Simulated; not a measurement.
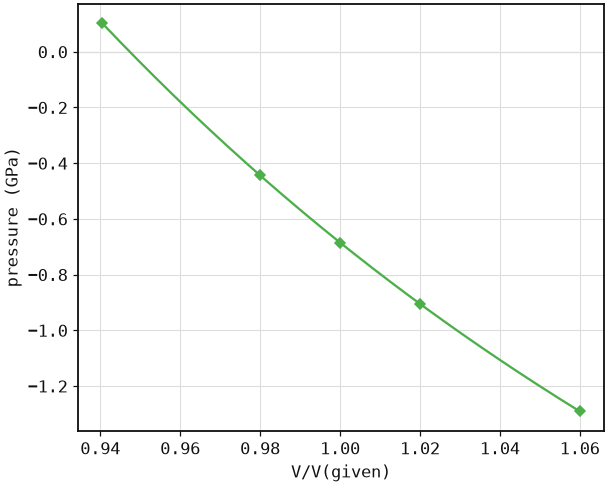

Plotted: pressure against V/V(given).

Computed with an electronic-structure code: periodic Kohn-Sham DFT of a crystal at fixed atoms, scaled to the stated factor times the given cell; pressure positive in compression, energy less spherical unpolarised free atoms. Level: PBE.

Question: For which of these solids was it computed?
A. Li, P6_3/mmc (No. 194), 21.3 Å³/atom
B. ScAs, Fm-3m (No. 225), 20.6 Å³/atom
C. InTe, Fm-3m (No. 225), 24.0 Å³/atom

Answer: A, Li: pressure from −1.291 GPa to 0.102 GPa. The others give: InTe, pressure from 13.1 GPa to 28.4 GPa; ScAs, pressure from −4.5 GPa to 5.7 GPa.

For InTe, limits of the calculation: no spin-orbit coupling on heavy atoms; the volumes run don't bracket the minimum of the energy, so any equilibrium value is extrapolated.

For Li, limits of the calculation: the atomic fractions, and in a volume scan the shape, are frozen while scaling, which makes layered, chain and framework solids too stiff.

Cost: 15 timed runs behind this (inputs of 2 atoms) took 1.5 to 57 s of wall time each (median 3.9 s), on one thread (processor not recorded). The program was a development build.
